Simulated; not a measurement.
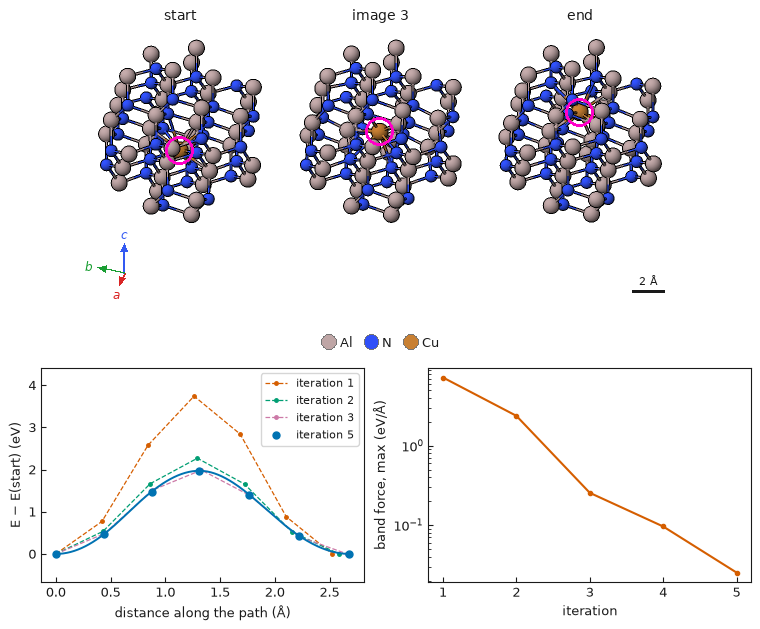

A nudged-elastic-band calculation for a defect cell of composition Al₁₆CuN₁₆ (cell charge +1) (33 atoms in the cell). Images are numbered from 0 (start) to 6 (end). The plot follows the band through its iterations. The picture is a ball-and-stick view of the atoms within 5.5 Å of the middle of the path, seen from a free direction. The moving atom is ringed, with any periodic copies. Bonds to atoms that aren't drawn are left out.

Method: DFT PBE, scalar-relativistic, plane waves, PAW. Settings: plane-wave cutoff 420 eV; k-point mesh 2 × 2 × 2; Gaussian smearing 0.02 eV; 5 movable images; climbing image.

Q: Did the band converge, and can the barrier be trusted?

A: The run is converged, with reservations. The band converged in 5 iterations. The largest component of the band force went from 7.2 to 0.025 eV/Å. The climbing image converged on the top of the path. Its curvatures weren't checked. The first iteration put the highest image at 3.74 eV. The two ends have the same energy, and the highest point, image 3, lies 1.97 eV above the start.

Limits of the set-up: the periodic images lie only 6.3 Å apart, so the values are limited by the cell's size; the cell is charged, on a uniform background, and energies carry no finite-size correction.

The run took 5.5 min on 4 threads of Arm Neoverse N1 (shared host), peak memory 2.2 GiB.
